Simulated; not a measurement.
# Two runs on CoSi

System: CoSi (P2₁3, 8 atoms in the cell).
Method of the first run: Kohn-Sham DFT of a periodic cell, LDA, built-in PAW, spin-polarised.

The structure derives from an entry of the Crystallography Open Database. Text and figures count atoms from 1; the logs count them from 0 in places.

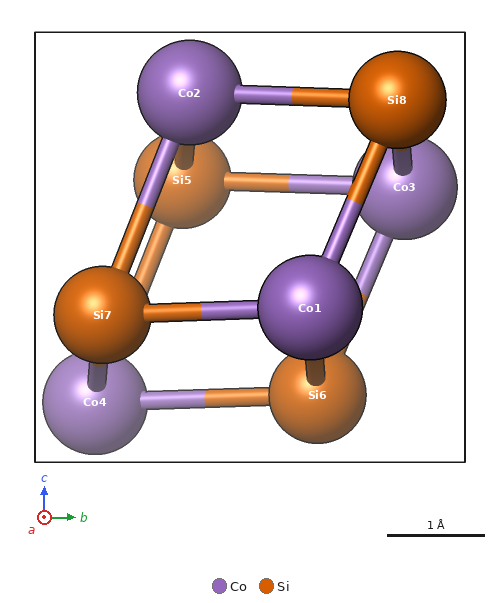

Fig. 1: The starting structure (ball-and-stick view of the cell of the calculation, along the a axis; atoms are numbered from 1 in the order of the input).

**Input, the first run**
```yaml
crystal:
  lattice:
    - [4.438, 0.0, 0.0]
    - [0.0, 4.438, 0.0]
    - [0.0, 0.0, 4.438]
  atoms:
    - { symbol: Co, position: [0.86, 0.64, 0.36], spin: 2.0 }
    - { symbol: Co, position: [0.64, 0.36, 0.86], spin: 2.0 }
    - { symbol: Co, position: [0.36, 0.86, 0.64], spin: 2.0 }
    - { symbol: Co, position: [0.14, 0.14, 0.14], spin: 2.0 }
    - { symbol: Si, position: [0.157, 0.343, 0.657] }
    - { symbol: Si, position: [0.343, 0.657, 0.157] }
    - { symbol: Si, position: [0.657, 0.157, 0.343] }
    - { symbol: Si, position: [0.843, 0.843, 0.843] }
hamiltonian:
  xc: lda
  pseudopotentials: { kind: paw }
magnetization:
  spin_polarized: true
kpoints:
  mp_grid: { grid: [6, 6, 6] }
scf:
  occupations: { method: fermi_dirac, width: 0.05 }
output:
  forces: true
  stress: true
relax:
  f_tol: 0.01
  max_steps: 40
  cell: { stress_tol: 0.05 }
```

Command:
```bash
dft run input.yaml --threads 4 --pin off --max-ram 11264MiB --backend cpu --events-out ev --progress --plain --runs-dir out
```

Hardware: 4 threads of Intel Xeon @ 2.90GHz (Ice Lake), 16 GiB of memory available, shared host.

**Output, shortened to warnings, some set-up lines, iterations and results (the first run)**
```
WARN: the starting moments were not kept: the SCF closed with an absolute magnetisation of 5.1e-7 μB, where they sum to 8 μB in size (4 sites). That is at most 0.1 of that sum. Measured as dr2_m measures the in/out step, that magnetisation stands 9.4e-14 eV from none, at or under the dr2_threshold of 1.0e-7 eV: it is no larger than a step whose dr2_m would equal this threshold. The system may …
Basis set: ecut = 420 eV, 1743 PW (Γ)
Symmetry: 12 space group operations
k-points: 24 of 216 (time reversal used)
Initial density: superposition of atomic densities (chi_scale 0.1, normalization cell)
[...]
SCF iter   1: F=—  HF=-22683.585017 eV  |F-HF|=—  |Δ(HF+E_count)|=         —  Δρ=1.01e-1 (↑1.01e-1 ↓3.62e-2)  dr2=6.01e0  dr2_m=2.16e0  M=4.370 μB ∫|m|=5.944 μB  β_m=0.30  …
SCF iter   2: F=—  HF=-22682.197766 eV  |F-HF|=—  |Δ(HF+E_count)|=    1.39e0  Δρ=5.52e-2 (↑4.61e-2 ↓5.52e-2)  dr2=8.65e-1  dr2_m=1.87e0  M=3.935 μB ∫|m|=5.399 μB  β_m=0.40  …
SCF iter   3: F=—  HF=-22685.920080 eV  |F-HF|=—  |Δ(HF+E_count)|=    3.72e0  Δρ=6.08e-2 (↑3.68e-2 ↓6.08e-2)  dr2=1.30e0  dr2_m=1.79e0  M=3.344 μB ∫|m|=4.677 μB  β_m=0.41  …
SCF iter   4: F=—  HF=-22689.380995 eV  |F-HF|=—  |Δ(HF+E_count)|=    3.46e0  Δρ=5.19e-2 (↑3.04e-2 ↓5.19e-2)  dr2=9.89e-1  dr2_m=1.30e0  M=2.496 μB ∫|m|=3.623 μB  β_m=0.21  …
SCF iter   5: F=—  HF=-22690.278980 eV  |F-HF|=—  |Δ(HF+E_count)|=   8.98e-1  Δρ=3.94e-2 (↑3.94e-2 ↓1.79e-2)  dr2=4.11e-1  dr2_m=5.76e-1  M=2.068 μB ∫|m|=2.932 μB  β_m=0.73  …
[... 77 lines ...]
SCF iter   3: F=—  HF=-22691.827181 eV  |F-HF|=—  |Δ(HF+E_count)|=  1.24e-10  Δρ=1.71e-7 (↑1.71e-7 ↓1.71e-7)  dr2=9.79e-11  dr2_m=1.42e-15  M=0.000 μB ∫|m|=0.000 μB  β_m=0.64 …
SCF iter   4: F=—  HF=-22691.827181 eV  |F-HF|=—  |Δ(HF+E_count)|=  2.55e-11  Δρ=6.25e-8 (↑6.25e-8 ↓6.10e-8)  dr2=6.68e-12  dr2_m=8.88e-16  M=-0.000 μB ∫|m|=0.000 μB  …
SCF iter   5: F=-22691.827181 eV  HF=-22691.827181 eV  |F-HF|=1.82e-11  |Δ(HF+E_count)|=  3.64e-12  Δρ=6.91e-8 (↑6.85e-8 ↓6.91e-8)  dr2=1.85e-11  dr2_m=9.50e-17  M=0.000 μB …
SCF 8 converged in 5 iterations: F = -22691.827181 eV  dr2 = 1.85e-11
relax step   8: F+E_penalty+E_count = -22691.82718112 eV  Δ(F+E_penalty+E_count) = -4.431e-9 eV  max|allowed force component| = 5.687e-4 eV/Å  Δτ_max = 0.0000 Å  P = +0.002 …
basis re-selected at this cell: Δ(F+E_penalty+E_count) = -4.431e-9 eV, ΔP = -0.001 GPa vs the last step (what re-selecting the basis moved, of the pressure what is left beyond the Pulay correction that the steps carried, after the strain that the cell walked since its last selection, with what the …
SCF converged after 5 iterations
Magnetization: 0.0000 μB (42.0000 up, 42.0000 down)
Absolute magnetization: 0.0000 μB (∫|ρ↑−ρ↓|, with the PAW one-centre terms)
Spin contamination: 0.0000 ħ² per cell (⟨S²⟩ above its minimum at these occupations)
Per-site moments (μB) at R_I (Å): [(1.0598375918817558e-9, 0.940577577916859), (1.0598374264087133e-9, 0.940577577916859), (1.059837329604553e-9, 0.940577577916859), (1.059837038175273e-9, 0.9405775779168595), (-3.0865654883010205e-10, 0.940577577916859), (-3.08656069776656e-10, 0.940577577916859), …
Free energy (F): -22691.827181 eV
Harris-Foulkes:  -22691.827181 eV  (|F-HF|=1.82e-11)
Internal energy: -22691.814887 eV  (E = F + TS)
E sigma→0 (E₀):  -22691.821034 eV
Entropy (-TS):   -0.012294 eV (-1.537 meV/atom)
Fermi energy:    17.505202 eV
--- Per-component energies (eV) ---
  E_band       = -877.014390
  E_kinetic    = 2025.721090
  E_local      = -13960.088530  (includes V_loc(G=0)·N_el)
  E_nonlocal   = 1950.338104
  E_hartree    = 6063.126880
  E_xc         = -868.291418
  E_vxc        = -1031.490732  (∫ρ·V_xc dr)
  E_paw        = -7764.714010  (= ΣΔE_a)
  E_vpaw       = -1987.747655  (= ΣTr[D̂ρ^β])
  E_aug_tail   = 0.000203  (compensation charges beyond the density's cutoff)
  E_ewald      = -10139.917532
  E_core_change = 2.010325  (= ΣΔE_core)
  E_smearing   = -0.012294  (= −TS)
  E_closure    = 0.000000  (closes the sum)
  Σ components = -22691.827181   (vs F -22691.827181, Δ=0.00e0)
--- Forces (eV/Å), atoms counted from 1 ---
  atom   1  Co     0.00023702    -0.00023702     0.00023702
  atom   2  Co    -0.00023702     0.00023702     0.00023702
  atom   3  Co     0.00023702     0.00023702    -0.00023702
  atom   4  Co    -0.00023702    -0.00023702    -0.00023702
  atom   5  Si    -0.00056875     0.00056875    -0.00056875
  atom   6  Si     0.00056875    -0.00056875    -0.00056875
  atom   7  Si    -0.00056875    -0.00056875     0.00056875
[...]
```

For the second run the input was changed thus:
```diff
-  xc: lda
+  xc: rpbe
+  dispersion: d3bj
+  write_density: true
+  write_potential: true
+  elf: true
+  volumetric_format: npy
```

What does this change do to the results?

The total energies belong to different models, so their difference says nothing on which is more stable or more accurate. The volume per atom goes from 10.29 to 9.54 Å³. The functional changes from LDA to RPBE. The SCF takes 62 iterations over all geometry steps against 71.

**Output, shortened to warnings, some set-up lines, iterations and results (the second run)**
```
WARN: the starting moments were not kept: the SCF closed with an absolute magnetisation of 8.2e-7 μB, where they sum to 8 μB in size (4 sites). That is at most 0.1 of that sum. Measured as dr2_m measures the in/out step, that magnetisation stands 1.9e-13 eV from none, at or under the dr2_threshold of 1.0e-7 eV: it is no larger than a step whose dr2_m would equal this threshold. The system may …
Basis set: ecut = 420 eV, 1743 PW (Γ), exchange–correlation on 60×60×60 points (8 copies of the dense FFT grid, shifted against one another)
Symmetry: 12 space group operations
k-points: 24 of 216 (time reversal used)
Initial density: superposition of atomic densities (chi_scale 0.1, normalization cell)
[...]
SCF iter   1: F=—  HF=-23095.122023 eV  |F-HF|=—  |Δ(HF+E_count)|=         —  Δρ=8.89e-2 (↑8.89e-2 ↓3.52e-2)  dr2=4.90e0  dr2_m=1.73e0  M=4.510 μB ∫|m|=6.209 μB  β_m=0.30  …
SCF iter   2: F=—  HF=-23094.277083 eV  |F-HF|=—  |Δ(HF+E_count)|=   8.45e-1  Δρ=5.34e-2 (↑4.29e-2 ↓5.34e-2)  dr2=8.67e-1  dr2_m=1.65e0  M=4.012 μB ∫|m|=5.672 μB  β_m=0.42  …
SCF iter   3: F=—  HF=-23097.888992 eV  |F-HF|=—  |Δ(HF+E_count)|=    3.61e0  Δρ=5.61e-2 (↑3.15e-2 ↓5.61e-2)  dr2=1.23e0  dr2_m=1.41e0  M=3.558 μB ∫|m|=5.020 μB  β_m=0.19  …
SCF iter   4: F=—  HF=-23099.703937 eV  |F-HF|=—  |Δ(HF+E_count)|=    1.81e0  Δρ=4.36e-2 (↑3.61e-2 ↓4.36e-2)  dr2=6.18e-1  dr2_m=1.19e0  M=3.232 μB ∫|m|=4.563 μB  β_m=0.10  …
SCF iter   5: F=—  HF=-23100.677904 eV  |F-HF|=—  |Δ(HF+E_count)|=   9.74e-1  Δρ=4.14e-2 (↑4.14e-2 ↓2.59e-2)  dr2=3.75e-1  dr2_m=8.18e-1  M=2.938 μB ∫|m|=4.110 μB  β_m=0.68  …
[... 64 lines ...]
SCF iter   7: F=—  HF=-23104.190981 eV  |F-HF|=—  |Δ(HF+E_count)|=   1.90e-7  Δρ=5.40e-7 (↑5.40e-7 ↓5.40e-7)  dr2=4.22e-10  dr2_m=7.28e-16  M=0.000 μB ∫|m|=0.000 μB  β_m=0.93 …
SCF iter   8: F=—  HF=-23104.190981 eV  |F-HF|=—  |Δ(HF+E_count)|=   1.07e-9  Δρ=1.53e-7 (↑1.53e-7 ↓1.53e-7)  dr2=4.80e-11  dr2_m=3.03e-17  M=0.000 μB ∫|m|=0.000 μB  β_m=0.97 …
SCF iter   9: F=-23104.190981 eV  HF=-23104.190981 eV  |F-HF|=1.46e-11  |Δ(HF+E_count)|=  7.28e-12  Δρ=6.66e-8 (↑6.66e-8 ↓6.66e-8)  dr2=8.55e-12  dr2_m=3.35e-19  M=0.000 μB …
SCF 6 converged in 9 iterations: F = -23104.190981 eV  dr2 = 8.55e-12
relax step   6: F+E_penalty+E_count = -23104.19098085 eV  Δ(F+E_penalty+E_count) = +6.270e-3 eV  max|allowed force component| = 9.218e-3 eV/Å  Δτ_max = 0.0000 Å  P = -0.018 …
basis re-selected at this cell: Δ(F+E_penalty+E_count) = +6.270e-3 eV, ΔP = +0.003 GPa vs the last step (what re-selecting the basis moved, of the pressure what is left beyond the Pulay correction that the steps carried, after the strain that the cell walked since its last selection, with what the …
SCF converged after 9 iterations
Magnetization: 0.0000 μB (42.0000 up, 42.0000 down)
Absolute magnetization: 0.0000 μB (∫|ρ↑−ρ↓|, with the PAW one-centre terms)
Spin contamination: 0.0000 ħ² per cell (⟨S²⟩ above its minimum at these occupations)
Per-site moments (μB) at R_I (Å): [(5.294520254557332e-11, 0.9217181511815328), (5.294485733520083e-11, 0.9217181511815328), (5.294523696571379e-11, 0.9217181511815328), (5.294522145118007e-11, 0.9217181511815336), (-1.1906032440038692e-11, 0.9217181511815328), (-1.1906001570301655e-11, …
Free energy (F): -23104.190981 eV
Harris-Foulkes:  -23104.190981 eV  (|F-HF|=1.46e-11)
Internal energy: -23104.181195 eV  (E = F + TS)
E sigma→0 (E₀):  -23104.186088 eV
Entropy (-TS):   -0.009786 eV (-1.223 meV/atom)
Fermi energy:    19.566664 eV
--- Per-component energies (eV) ---
  E_band       = -741.383606
  E_kinetic    = 2044.977030
  E_local      = -13528.481835  (includes V_loc(G=0)·N_el)
  E_nonlocal   = 1920.606085
  E_hartree    = 5924.001463
  E_xc         = -882.729940
  E_vxc        = -1041.391193  (∫ρ·V_xc dr)
  E_paw        = -8155.165476  (= ΣΔE_a)
  E_vpaw       = -1985.097542  (= ΣTr[D̂ρ^β])
  E_aug_tail   = 0.000471  (compensation charges beyond the density's cutoff)
  E_ewald      = -10405.633861
  E_disp       = -21.473920  (pairwise vdW)
  E_core_change = -0.281212  (= ΣΔE_core)
  E_smearing   = -0.009786  (= −TS)
  E_closure    = 0.000000  (closes the sum)
  Σ components = -23104.190981   (vs F -23104.190981, Δ=0.00e0)
--- Forces (eV/Å), atoms counted from 1 ---
  atom   1  Co     0.00194020    -0.00194020     0.00194020
  atom   2  Co    -0.00194020     0.00194020     0.00194020
  atom   3  Co     0.00194020     0.00194020    -0.00194020
  atom   4  Co    -0.00194020    -0.00194020    -0.00194020
  atom   5  Si     0.00921762    -0.00921762     0.00921762
  atom   6  Si    -0.00921762     0.00921762     0.00921762
[...]
```

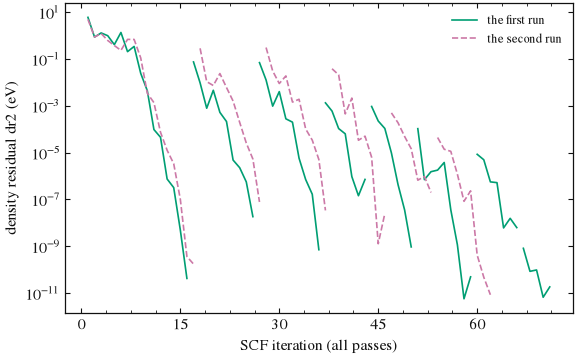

Fig. 2: Convergence of the two runs: density residual dr2 against the SCF iteration. A break in a curve parts two SCF passes. The first run takes 71 iterations in all, and the second run takes 62.

**The two runs side by side**

```csv
quantity,the first run,the second run
outcome,converged,converged
free energy per atom (eV),−2836.4784,−2888.0239
"energy per atom, smearing taken to zero (eV)",−2836.4776,−2888.0233
net moment of the cell (μB),0.00,0.00
absolute moment of the cell (μB),0.00,0.00
pressure (GPa),0.00,−0.02
volume per atom (Å³),10.29,9.54
largest force (eV/Å),0.001,0.016
SCF iterations,71,62
irreducible k-points,24,24
gap on the mesh (eV),–,0.00
```

For both runs: Warnings: starting moments were lost or changed. For the second run: Points of doubt noted for this run: forces on files of another functional.

Wall-clock times with 8 atoms in the input: RPBE+D3(BJ) cell relaxation, 28 s on 4 threads of Intel Xeon Platinum 8488C (Sapphire Rapids); LDA cell relaxation, 40 s on 4 threads of Intel Xeon Platinum 8375C (Ice Lake). The times give a sense of scale, and aren't a controlled comparison. The machines were shared, so the times are rough. The program was a development build.
